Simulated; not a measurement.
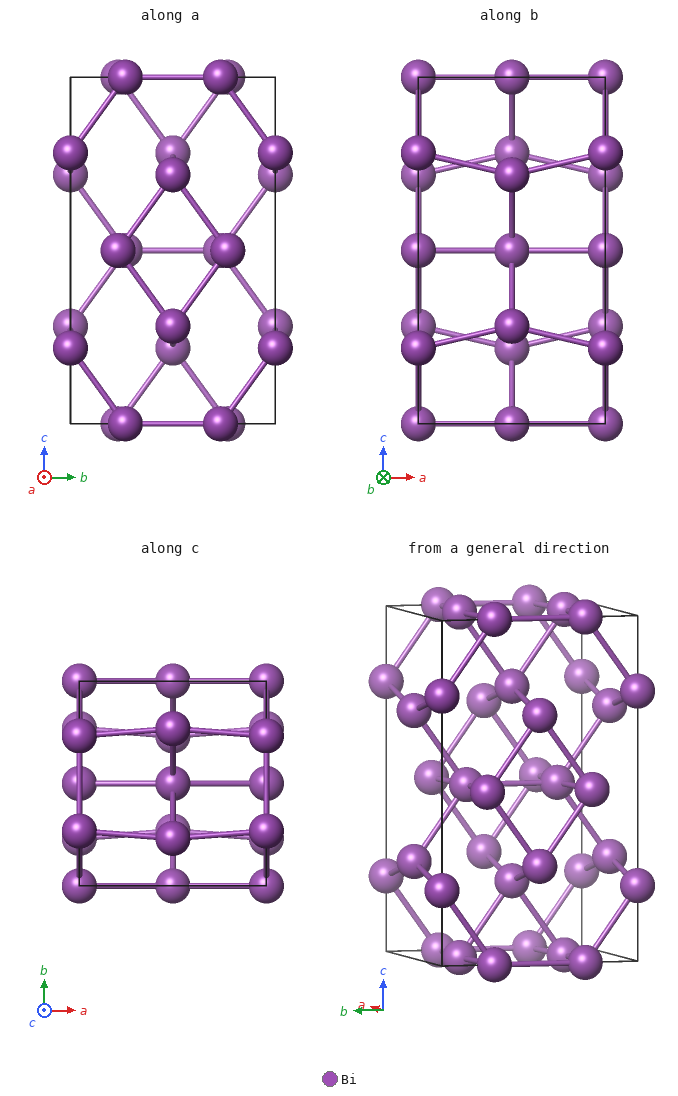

The image is a ball-and-stick drawing of a crystal, viewed along the a axis, along the b axis, along the c axis and from a general direction. The conventional unit cell is drawn as a box.

Cell: a = 6.44 Å, b = 7.05 Å, c = 11.93 Å, α = 90.00°, β = 90.00°, γ = 90.00°.

> How many atoms make up the cell?

16 (bismuth), counting shared atoms by their share.

> Which Bravais lattice does it have?

Face-centred orthorhombic.

> Space group?

Fmmm (No. 69), with Bi on 8i and Bi on 8h.

The structure comes from a structure listed in the Materials Project. Relaxation method: DFT r2SCAN, scalar-relativistic, plane waves, PAW.

Run time: the r2SCAN cell relaxation behind this (8 atoms in its input) took 18 min of wall time on 4 threads (processor not recorded). The program was a development build.
